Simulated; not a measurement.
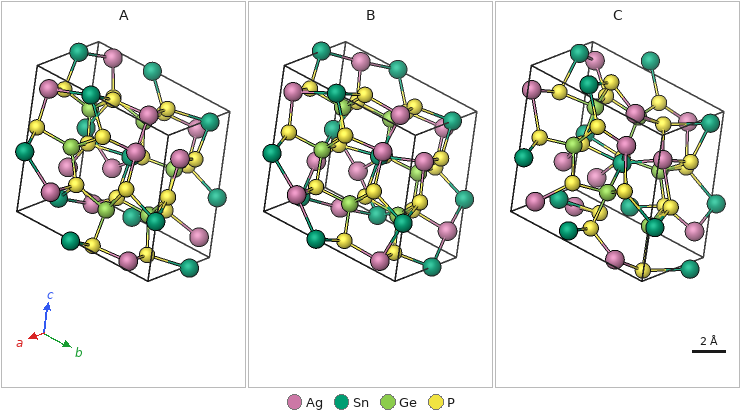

Molecular dynamics of a 28-atom cell of Ag3Sn2Ge3P6 (set up in I-43m), 800 fs long. It starts from the last geometry of an earlier run, with fresh velocities. 3 frames in shuffled order; frame B is the first. A ball-and-stick model of the simulation cell, seen slightly off an axis. Atoms are followed out of the cell. Bonds to atoms that aren't drawn are left out.

Method: DFT PBE, scalar-relativistic, plane waves, PAW. Run with plane-wave cutoff 420 eV; k-point mesh 1 × 1 × 1; Fermi-Dirac smearing 0.05 eV; Nosé-Hoover thermostat (NVT); set temperature 1920 K; time step 2 fs; thermostat time 200.0 fs.

Put the frames in order of time.

B, A, C, at 0 fs, 246 fs, 800 fs; the root-mean-square distance from the start grows as 0.00, 0.38, 0.75 Å. In the second half of the run the atoms are, in the root-mean-square, this far from where they began (common drift taken out): Ag 0.63 Å, Sn 0.58 Å, P 0.55 Å, Ge 0.46 Å. Against the typical shortest distance between atoms in the first frame, about 2.3 Å these are large excursions, but over 800 fs one can't yet tell strong vibration from the start of diffusion. Bond changes: 2 P–P bonds form between 570 fs and 754 fs.

Cost: 16 min on 2 threads of AMD EPYC 7B13 (Zen 3) (shared host), peak memory 0.88 GiB.
